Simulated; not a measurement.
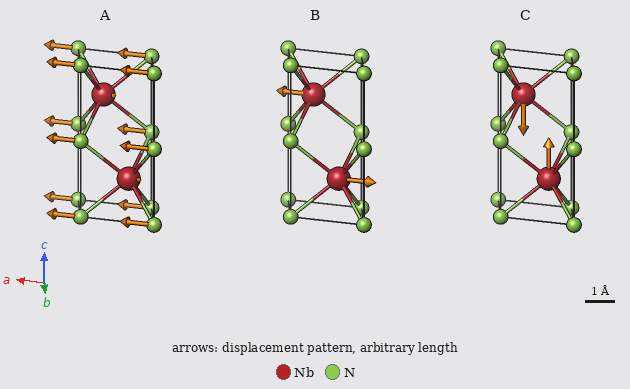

Modes of a crystal of NbN relaxed at 18 GPa, space group P6₃/mmc (No. 194), at the zone centre (one member of each degenerate set). Displacements are drawn as orange arrows; their common scale and sign are arbitrary. A ball-and-stick model of the cell of the calculation, seen from a free direction.

The calculation used DFT LDA, scalar-relativistic, plane waves, PAW.

The frequencies depend somewhat on the k-mesh and the smearing.

Which are infrared-active and which Raman-active?

A is E₁u, infrared-active by symmetry (522 cm⁻¹). B is E₂g, Raman-active by symmetry (202 cm⁻¹). C is B₁g, silent by symmetry (neither infrared- nor Raman-active) (370 cm⁻¹). The crystal has a centre of inversion, so no mode is both. In a metal the free carriers screen the infrared response.

The LDA phonon run behind this took 8 min of wall time on one thread of Intel Xeon at 2.5 GHz (Skylake/Cascade Lake), with a peak memory of 1.9 GiB. The host was shared with other jobs. The program was a development build.
